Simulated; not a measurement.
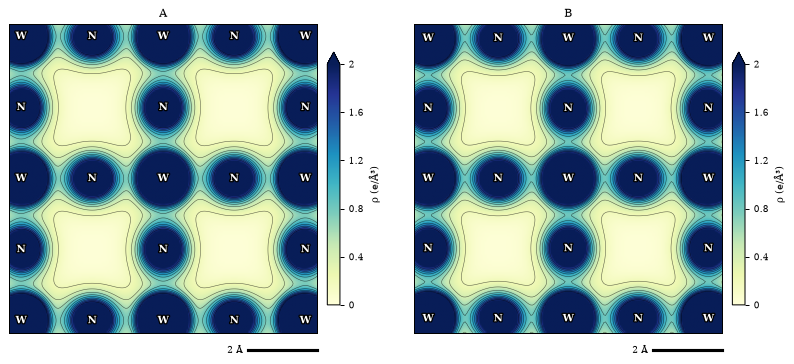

W$_{3}$N$_{4}$. The valence pseudo-density of two cells that differ in size, on the (100) plane of each (indices in the axes of the calculation cell), at one length scale and on one colour scale; one has 9.6 and the other 10.0 Å³ an atom.

Theory: DFT, PBE, plane-wave PAW, default files, scalar-relativistic.

Q: Which panel shows the smaller cell, and what does the compression change?

A: Panel B is the smaller cell, by 4 % in volume. From the larger cell to the smaller, W–N goes from 2.06 to 2.03 Å, and the density at its midpoint from 0.78 to 0.83 e/Å³; the pressure goes from 27 to 48 GPa.

Timing: of two timed runs behind this, the shorter needed 22 s of wall time and the longer 24 s, on one thread of Intel Xeon Platinum 8488C (Sapphire Rapids). Shared hosts; development build.
